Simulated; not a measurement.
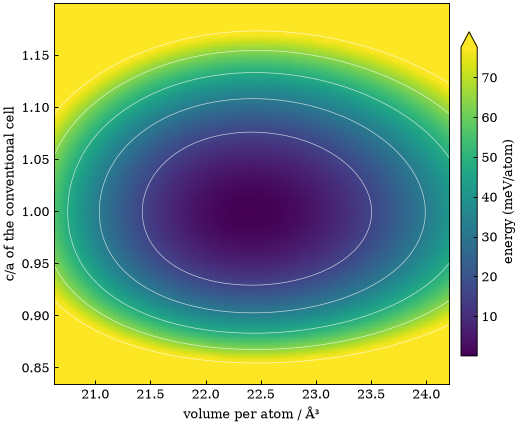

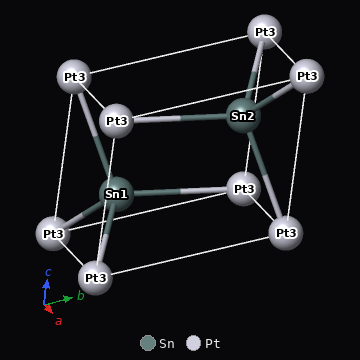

Energy landscape of Sn₂Pt (Fm-3m, No. 225; 3 atoms in the cell). The energy is mapped over volume and the cell's shape. First axis: volume per atom. Second axis: c/a of the conventional cell. Nothing is relaxed (symmetry fixes all fractional coordinates). Grid: 7 × 7 points. Points are written as (first, second). All energies are given in meV/atom relative to the lowest grid point. Computed with DFT PBEsol, scalar-relativistic, plane waves, PAW. Settings: cutoff 420 eV, k-mesh 12×12×12, gaussian smearing 0.15 eV, no spin polarisation.

Drawn: a smooth colour map with a few white contour lines, one colour for all values above the top of the scale. Between grid points the surface is interpolated. The second picture is the structure at the lowest point

Question: Summarise what can be read from the map.

Answer: The lowest grid point is at (22.42 Å³, 1.000). No other kind of well shows on this grid. The highest grid point, (20.62 Å³, 0.834), lies 172 meV/atom above the lowest. Round the minimum the two coordinates are nearly uncoupled.

The input of one point:

```yaml
crystal:
  lattice:
    - [0.0, 3.2275884966, 3.2275884966]
    - [3.2275884966, 0.0, 3.2275884966]
    - [3.2275884966, 3.2275884966, 0.0]
  atoms:
    - { symbol: Sn, position: [0.25, 0.25, 0.25] }
    - { symbol: Sn, position: [0.75, 0.75, 0.75] }
    - { symbol: Pt, position: [0.0, 0.0, 0.0] }
basis:
  ecutwfc: 420
kpoints:
  mp_grid: { grid: [12, 12, 12] }
hamiltonian:
  xc: pbesol
  pseudopotentials: { kind: paw }
scf:
  occupations: { method: gaussian, width: 0.15 }
output:
  forces: true
  stress: true
  eigenvalues: true
```

Each point was launched as `dft run input.yaml --threads 1 --pin off --max-ram 2048MiB --backend cpu --events-out ev --progress --plain --runs-dir out`. Time for the 49 points that were run: 23 min on 1 thread of Arm Neoverse N1, on a shared host.
